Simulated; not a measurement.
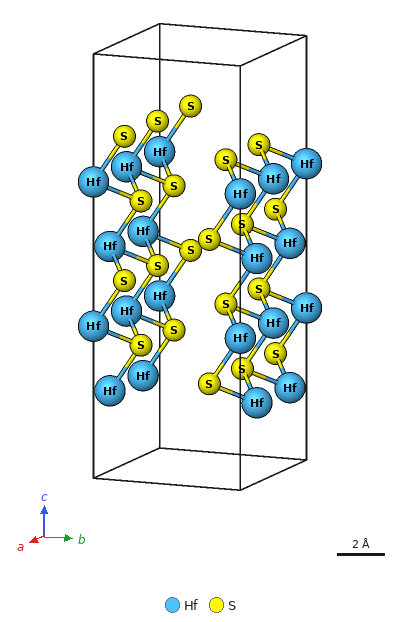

The input geometry (ball-and-stick view of the 2 × 1 repeat of the cell, with the vacuum cut short, seen slightly off an axis). An atom can appear more than once, as a periodic image. Near neighbours in the periodic cell (some may lie outside the picture): Hf has 3 S at 2.56 Å; S has 3 Hf at 2.56 Å; Hf has 6 S at 2.56 Å; S has 2 Hf at 2.56 Å; S has 1 Hf at 2.56 Å.

Run report: HfS2, single-point calculation (part 1 of 2)

System: HfS2 (slab, 12 atoms in the cell).
Method: DFT PBE, scalar-relativistic, plane waves, PAW, no spin polarisation.

The structure derives from a Materials Project entry. It belongs to a series of runs on one base structure; here: (1 0 0) slab cut from the bulk. Figures and captions count atoms from 1; the log counts them from 0 in places.

**What the program printed**
```
Engine: dft, x86_64-unknown-linux-gnu
Pseudopotentials: kind: paw
Pseudopotential: Hf, paw, valence charge 26, recommended cutoff 420 eV (normal), Hf.paw
Pseudopotential: S, paw, valence charge 6, recommended cutoff 420 eV (normal), S.paw
Functional definition: PBE
  parameter kappa = 0.804
  parameter beta = 0.06672455060314922
  exchange = pbe_x(kappa = kappa, mu = beta*pi^2/3)
  correlation = pbe_c(beta = beta)
Crystal: 12 atoms, lattice volume = 665.906 Å³
Basis set: ecut = 420 eV, 12979 PW (Γ), exchange–correlation on 50×96×360 points (8 copies of the dense FFT grid, shifted against one another)
Bands: 92, of which v1, the nominal top of the filled ones, is band 76 counted from 1 (75 counted from 0)
Symmetry: 2 space group operations
Space group: Pm (ITA 6), of the structure as read, at distance tolerance 8.7e-5 Å
k-points: 12 of 28 (time reversal used)
Non-local potential: Hf, projectors of the file, l = 0: 3, l = 1: 2, l = 2: 2, l = 3: 3
Non-local potential: S, projectors of the file, l = 0: 2, l = 1: 2, l = 2: 2
PAW form: soft (Blöchl's): semilocal exchange-correlation on the pseudo side does not see the compensation charge
PAW one-centre angular grid: Hf, 590 points (default); XC on 64 Gauss nodes
PAW one-centre angular grid: S, 110 points (default); XC on 64 Gauss nodes
Initial density: superposition of atomic densities (neutral atoms: chi_scale 0, normalization atom), corrected by the library's trained network
Initial wavefunctions: pseudopotential atomic-orbital guess
Functional: x = pbe(κ = 0.804, μ = 0.2195149727645171), c = pbe(β = 0.06672455060314922)
SCF iter   1: F=—  HF=-70114.272582 eV  |F-HF|=—  |Δ(HF+E_count)|=         —  Δρ=2.30e-2  dr2=1.01e2  ethr=1.77e-3  p=-0.608 e·Å  D=-1.65e-1 V/Å  ΔV_dip=4.39 eV  dr2_dipole=8.18e1  V_vac-E_F(+/−)=7.41/3.01 eV  ⟨swp⟩=7.8  Hψ=4371  notcnv=0  defer=10
efield: sawtooth ramp at fractional position 0.9800 (placed from the atoms, in the widest stretch of the axis that holds none; the zero of the levels goes with the place), width 0.0400; the density the first Hamiltonian is built on has a dipole p = -0.608 e·Å; the dipole correction subtracts the counter field D = -1.65e-1 V/Å, which shifts the + side's vacuum level by +4.39 eV against the − side's; the planar-averaged density in the ramp window peaks in size at 6.3e-6 e/Å³
preconditioner: auto → LDOS  [metal: Δε(μ)=0.028 eV  Ē_g=10.728 eV  σ=0.050 eV  W_gap=0.29  n_scr=120 (ndim 8)  ℏωp=15.8 eV  f_vac=0.538  D(μ)=7.97/eV (n_scr^D=30)  β→1.0]
SCF iter   2: F=—  HF=-70117.698864 eV  |F-HF|=—  |Δ(HF+E_count)|=    3.43e0  Δρ=2.72e-2  dr2=7.50e1  ethr=1.77e-3  p=0.074 e·Å  D=2.00e-2 V/Å  ΔV_dip=-0.53 eV  dr2_dipole=6.24e1  V_vac-E_F(+/−)=6.54/7.07 eV  ⟨swp⟩=3.5  Hψ=2330  notcnv=0  defer=107
preconditioner: auto → Resta (q_TF=auto, 2.133 Å⁻¹)  ε∞=2.9  [insulator: Δε(μ)=0.491 eV  Ē_g=11.324 eV  σ=0.050 eV  W_gap=1.00  n_scr=120 (ndim 8)  ℏωp=15.8 eV  f_vac=0.536  D(μ)=0.00/eV (n_scr^D=0)  ε∞_Penn≈2.9  vacuum switching on, ρ_ref=9.3e-3 e/Å³  β→0.5]
SCF iter   3: F=—  HF=-70118.828291 eV  |F-HF|=—  |Δ(HF+E_count)|=    1.13e0  Δρ=2.41e-2  dr2=8.43e1  ethr=1.77e-3  p=0.120 e·Å  D=3.26e-2 V/Å  ΔV_dip=-0.87 eV  dr2_dipole=7.05e1  V_vac-E_F(+/−)=5.84/6.71 eV  ⟨swp⟩=2.7  Hψ=1358  notcnv=0  defer=129
SCF iter   4: F=—  HF=-70114.934905 eV  |F-HF|=—  |Δ(HF+E_count)|=    3.89e0  Δρ=2.01e-2  dr2=6.82e1  ethr=1.77e-3  p=-0.226 e·Å  D=-6.13e-2 V/Å  ΔV_dip=1.63 eV  dr2_dipole=5.72e1  V_vac-E_F(+/−)=6.29/4.66 eV  ⟨swp⟩=2.9  Hψ=1397  notcnv=0  defer=105
SCF iter   5: F=—  HF=-70113.670299 eV  |F-HF|=—  |Δ(HF+E_count)|=    1.26e0  Δρ=1.53e-2  dr2=3.36e1  ethr=1.77e-3  p=-0.587 e·Å  D=-1.60e-1 V/Å  ΔV_dip=4.24 eV  dr2_dipole=2.92e1  V_vac-E_F(+/−)=7.21/2.97 eV  ⟨swp⟩=3.0  Hψ=1416  notcnv=0  defer=115
SCF iter   6: F=—  HF=-70113.227465 eV  |F-HF|=—  |Δ(HF+E_count)|=   4.43e-1  Δρ=4.33e-3  dr2=1.18e0  ethr=1.77e-3  p=-0.463 e·Å  D=-1.26e-1 V/Å  ΔV_dip=3.34 eV  dr2_dipole=4.94e-1  V_vac-E_F(+/−)=6.89/3.55 eV  ⟨swp⟩=2.0  Hψ=1236  notcnv=0  defer=106
SCF iter   7: F=—  HF=-70113.204538 eV  |F-HF|=—  |Δ(HF+E_count)|=   2.29e-2  Δρ=3.60e-3  dr2=1.45e0  ethr=7.76e-4  p=-0.432 e·Å  D=-1.17e-1 V/Å  ΔV_dip=3.12 eV  dr2_dipole=9.22e-1  V_vac-E_F(+/−)=6.90/3.78 eV  ⟨swp⟩=2.1  Hψ=1161  notcnv=0  defer=104
SCF iter   8: F=—  HF=-70113.182428 eV  |F-HF|=—  |Δ(HF+E_count)|=   2.21e-2  Δρ=2.47e-3  dr2=9.91e-2  ethr=7.76e-4  p=-0.446 e·Å  D=-1.21e-1 V/Å  ΔV_dip=3.22 eV  dr2_dipole=1.29e-2  V_vac-E_F(+/−)=6.98/3.76 eV  ⟨swp⟩=1.0  Hψ=998  notcnv=0  defer=104
SCF iter   9: F=—  HF=-70113.170625 eV  |F-HF|=—  |Δ(HF+E_count)|=   1.18e-2  Δρ=1.46e-3  dr2=2.17e-2  ethr=6.52e-5  p=-0.428 e·Å  D=-1.16e-1 V/Å  ΔV_dip=3.09 eV  dr2_dipole=8.88e-6  V_vac-E_F(+/−)=6.99/3.90 eV  ⟨swp⟩=2.2  Hψ=1206  notcnv=0  defer=94
SCF iter  10: F=—  HF=-70113.174744 eV  |F-HF|=—  |Δ(HF+E_count)|=   4.12e-3  Δρ=2.14e-3  dr2=4.55e-1  ethr=1.43e-5  p=-0.440 e·Å  D=-1.19e-1 V/Å  ΔV_dip=3.18 eV  dr2_dipole=3.57e-1  V_vac-E_F(+/−)=7.05/3.87 eV  ⟨swp⟩=2.1  Hψ=1979  notcnv=0  defer=94  recentre
SCF iter  11: F=—  HF=-70113.177460 eV  |F-HF|=—  |Δ(HF+E_count)|=   2.72e-3  Δρ=2.02e-3  dr2=5.92e-1  ethr=1.43e-5  p=-0.413 e·Å  D=-1.12e-1 V/Å  ΔV_dip=2.99 eV  dr2_dipole=5.07e-1  V_vac-E_F(+/−)=6.97/3.98 eV  ⟨swp⟩=2.0  Hψ=1469  notcnv=0  defer=96
SCF iter  12: F=—  HF=-70113.168009 eV  |F-HF|=—  |Δ(HF+E_count)|=   9.45e-3  Δρ=4.10e-4  dr2=3.81e-3  ethr=1.43e-5  p=-0.430 e·Å  D=-1.17e-1 V/Å  ΔV_dip=3.11 eV  dr2_dipole=1.18e-3  V_vac-E_F(+/−)=7.01/3.90 eV  ⟨swp⟩=1.8  Hψ=1160  notcnv=0  defer=96
SCF iter  13: F=—  HF=-70113.167908 eV  |F-HF|=—  |Δ(HF+E_count)|=   1.01e-4  Δρ=3.02e-4  dr2=6.65e-3  ethr=2.51e-6  p=-0.429 e·Å  D=-1.17e-1 V/Å  ΔV_dip=3.10 eV  dr2_dipole=5.63e-3  V_vac-E_F(+/−)=7.00/3.90 eV  ⟨swp⟩=1.8  Hψ=1209  notcnv=0  defer=96  recentre
SCF iter  14: F=—  HF=-70113.167848 eV  |F-HF|=—  |Δ(HF+E_count)|=   6.02e-5  Δρ=1.61e-4  dr2=2.33e-3  ethr=2.51e-6  p=-0.430 e·Å  D=-1.17e-1 V/Å  ΔV_dip=3.11 eV  dr2_dipole=1.60e-3  V_vac-E_F(+/−)=7.01/3.90 eV  ⟨swp⟩=1.0  Hψ=1005  notcnv=0  defer=96
SCF iter  15: F=—  HF=-70113.167822 eV  |F-HF|=—  |Δ(HF+E_count)|=   2.56e-5  Δρ=5.19e-5  dr2=1.27e-4  ethr=1.54e-6  p=-0.430 e·Å  D=-1.17e-1 V/Å  ΔV_dip=3.11 eV  dr2_dipole=8.08e-5  V_vac-E_F(+/−)=7.01/3.90 eV  ⟨swp⟩=1.5  Hψ=1017  notcnv=0  defer=96
SCF iter  16: F=—  HF=-70113.167827 eV  |F-HF|=—  |Δ(HF+E_count)|=   4.30e-6  Δρ=3.37e-5  dr2=7.24e-5  ethr=8.33e-8  p=-0.430 e·Å  D=-1.17e-1 V/Å  ΔV_dip=3.11 eV  dr2_dipole=4.55e-5  V_vac-E_F(+/−)=7.01/3.90 eV  ⟨swp⟩=2.0  Hψ=1432  notcnv=0  defer=96
SCF iter  17: F=—  HF=-70113.167840 eV  |F-HF|=—  |Δ(HF+E_count)|=   1.35e-5  Δρ=2.80e-5  dr2=5.04e-5  ethr=4.76e-8  p=-0.430 e·Å  D=-1.17e-1 V/Å  ΔV_dip=3.11 eV  dr2_dipole=3.53e-5  V_vac-E_F(+/−)=7.01/3.90 eV  ⟨swp⟩=1.4  Hψ=1109  notcnv=0  defer=94
SCF iter  18: F=—  HF=-70113.167840 eV  |F-HF|=—  |Δ(HF+E_count)|=   2.63e-7  Δρ=9.02e-6  dr2=3.94e-6  ethr=3.31e-8  p=-0.430 e·Å  D=-1.17e-1 V/Å  ΔV_dip=3.11 eV  dr2_dipole=2.56e-6  V_vac-E_F(+/−)=7.01/3.90 eV  ⟨swp⟩=1.5  Hψ=1012  notcnv=0  defer=94
SCF iter  19: F=—  HF=-70113.167841 eV  |F-HF|=—  |Δ(HF+E_count)|=   3.19e-7  Δρ=3.25e-6  dr2=1.49e-7  ethr=2.59e-9  p=-0.430 e·Å  D=-1.17e-1 V/Å  ΔV_dip=3.11 eV  dr2_dipole=5.28e-8  V_vac-E_F(+/−)=7.01/3.90 eV  ⟨swp⟩=2.0  Hψ=1272  notcnv=0  defer=94
SCF iter  20: F=—  HF=-70113.167841 eV  |F-HF|=—  |Δ(HF+E_count)|=   9.48e-8  Δρ=3.23e-6  dr2=1.24e-6  ethr=6.58e-11  p=-0.430 e·Å  D=-1.17e-1 V/Å  ΔV_dip=3.11 eV  dr2_dipole=9.87e-7  V_vac-E_F(+/−)=7.01/3.90 eV  ⟨swp⟩=16.6  Hψ=5181  notcnv=0
SCF iter  21: F=-70113.167841 eV  HF=-70113.167841 eV  |F-HF|=2.38e-8  |Δ(HF+E_count)|=   5.11e-9  Δρ=7.75e-7  dr2=1.85e-8  ethr=6.58e-11  p=-0.430 e·Å  D=-1.17e-1 V/Å  ΔV_dip=3.11 eV  dr2_dipole=1.03e-8  V_vac-E_F(+/−)=7.01/3.90 eV  ⟨swp⟩=2.1  Hψ=3136  notcnv=0
SCF 1 converged in 21 iterations: F = -70113.167841 eV  dr2 = 1.85e-8
  greatest PAW one-centre occupation: 0.999 electrons in one spin orbital (limit 2), on the Hf atom at site 9 (counted from 0), in its partial waves of l = 0
```

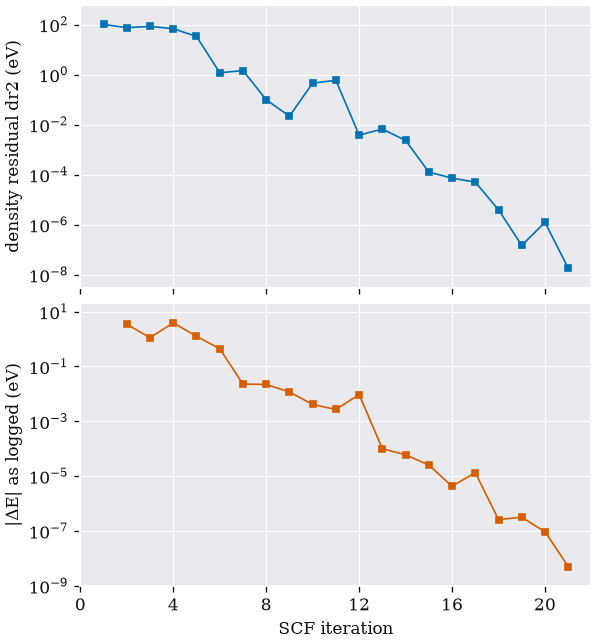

Convergence of the self-consistent field: density residual dr2 and size of the energy change against the SCF iteration. The residual falls unevenly and jumps up by a factor of two or more 2 times on the way down.

```
SCF converged after 21 iterations
Free energy (F): -70113.167841 eV
Harris-Foulkes:  -70113.167841 eV  (|F-HF|=2.38e-8)
Internal energy: -70113.154136 eV  (E = F + TS)
E sigma→0 (E₀):  -70113.160988 eV
Entropy (-TS):   -0.013705 eV (-1.142 meV/atom)
Fermi energy:    0.661016 eV
Dipole field:    D = -0.116827 V/Å  (p = -0.429927 e·Å, saw-weighted, corrected)
Work function:   Φ+ = 7.0064 eV   Φ− = 3.8994 eV
Levels:          The Fermi level and band energies are counted from a zero that moves with the ramp; work functions are not
--- Per-component energies (eV) ---
  E_band       = -2195.508491
  E_kinetic    = 2521.397559
  E_local      = -139877.641617  (includes V_loc(G=0)·N_el)
  E_nonlocal   = -4748.632951
  E_hartree    = 68002.567669
  E_xc         = -1966.034555
  E_vxc        = -1749.014061  (∫ρ·V_xc dr)
  E_paw        = -32507.900647  (= ΣΔE_a)
  E_vpaw       = 5663.054691  (= ΣTr[D̂ρ^β])
  E_aug_tail   = 0.000008  (compensation charges beyond the density's cutoff)
  E_efield     = 0.025114  (sawtooth field / dipole correction)
  E_vefield    = -9.801295  (∫n·V_field dr)
  E_ewald      = 38463.065286
  E_smearing   = -0.013705  (= −TS)
  E_closure    = -0.000000  (closes the sum)
  Σ components = -70113.167841   (vs F -70113.167841, Δ=0.00e0)
--- Forces (eV/Å), atoms counted from 1 ---
  atom   1  Hf     0.00000000     0.35975002     1.76936330
  atom   2  S      0.00000000     0.08142950    -0.81108811
  atom   3  S      0.00000000    -0.05360792    -1.62583454
  atom   4  Hf     0.00000000    -0.44889650     1.57732268
  atom   5  S      0.00000000     0.03092745    -0.72885933
  atom   6  S      0.00000000     0.06413869    -0.73678539
  atom   7  Hf     0.00000000     0.01610817     1.36395021
  atom   8  S      0.00000000    -0.11468504    -0.70821500
  atom   9  S      0.00000000     0.12788053    -0.80123185
  atom  10  Hf     0.00000000    -0.12198694     1.71712227
  atom  11  S      0.00000000     0.85203884    -0.25191650
  atom  12  S      0.00000000    -0.79307384    -0.76385625
  max |Σ_I F_I| component: 2.85e-5 eV/Å
--- Stress (GPa, compression-positive) ---
       -1.624442       0.000000       0.000000
        0.000000      -0.587219      -0.485013
        0.000000      -0.485013      -1.161824
  P = ⅓ Tr σ = -1.1245 GPa (-11.245 kbar)
--- Band table (eV; the first three rows and the last of 12) ---
```

Timing: the PBE single point behind this (12 atoms in its input) took 66 s of wall time on one thread of virtual AMD Turin (Zen 5), with a peak memory of 1 GiB. Command: `dft run input.yaml --threads 1 --pin off --max-ram 2560MiB --backend cpu --events-out ev --progress --plain --runs-dir out`. The host was shared with other jobs. The program was a development build.
